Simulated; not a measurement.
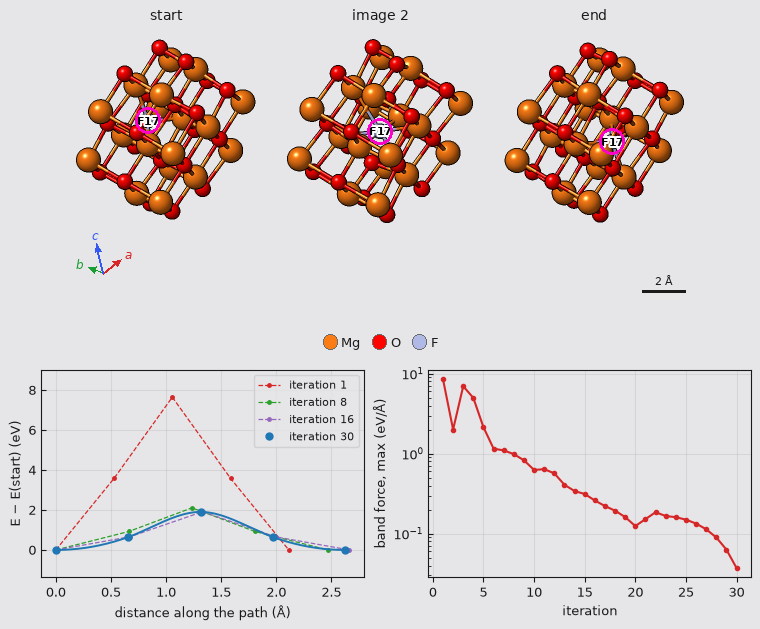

A search for the minimum-energy path of MgO with an interstitial F (17 atoms in the cell, charge -1) by the nudged elastic band. Images are numbered from 0 (start) to 4 (end). The plot follows the band through its iterations. The picture is a ball-and-stick view of the atoms within 4.0 Å of the middle of the path, seen slightly off an axis. The moving atom is ringed, with any periodic copies. Bonds to atoms that aren't drawn are left out.

Computed with DFT PBE, scalar-relativistic, plane waves, PAW. Settings: plane-wave cutoff 420 eV; k-point mesh 3 × 3 × 3; Gaussian smearing 0.05 eV; 3 movable images; climbing image; force threshold 0.05 eV/Å; iteration limit 50; optimiser FIRE; largest step 1.0 Å.

Question: How did the profile develop, and is the result final?

Answer: The run is converged, with reservations. The band converged in 30 iterations. The largest component of the band force went from 8.6 to 0.037 eV/Å. The climbing image converged on the top of the path. Its curvatures weren't checked. The step length is far from the usual. The first iteration put the highest image at 7.64 eV. The barrier is about 1.90 eV in both directions, with image 2 at the top; the ends have the same energy.

Limits of the set-up: the periodic images lie only 5.9 Å apart, so the values are limited by the cell's size; the cell is charged, on a uniform background, and energies carry no finite-size correction.

Cost: 10 min on 2 threads of AMD EPYC 7B13 (Zen 3), on a shared host, peak memory 0.89 GiB.

PAW datasets: the set soft_1.
